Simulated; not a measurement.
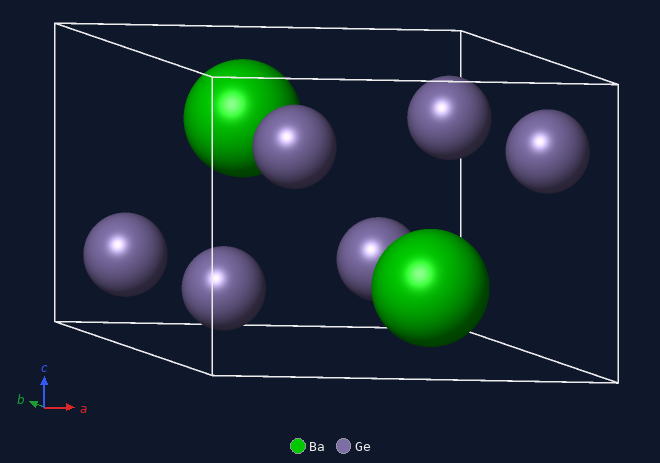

The figure gives a spheres-only picture of the atoms, viewed slightly off an axis. Thin lines show the conventional unit cell, with boundary atoms drawn in all their periodic places.

Cell constants: a = 6.892 Å, b = 6.892 Å, c = 5.076 Å, α = 90.00°, β = 90.00°, γ = 120.00°.

Count the atoms and give the formula.

Answer. BaGe$_{3}$. The cell holds 2 Ba, 6 Ge, counting shared atoms by their share.

State the space group and its number.

Answer. P6_3/mmc (No. 194), with Ba on 2d and Ge on 6h.

Starting structure: a structure listed in the Materials Project. Earlier steps of the study may have refined or changed the cell and positions. The program was used for an electronic-structure calculation on it.

At this level of theory the cell isn't at rest (force components up to 0.8 eV/Å), so its distances can differ from those at equilibrium, the more so the softer the solid.

Timing: the PBE single point behind this (8 atoms in its input) took 8.5 s on one thread of Intel Xeon Platinum 8375C (Ice Lake), with a peak memory of 0.54 GiB. The host was shared, and the program was a development build.
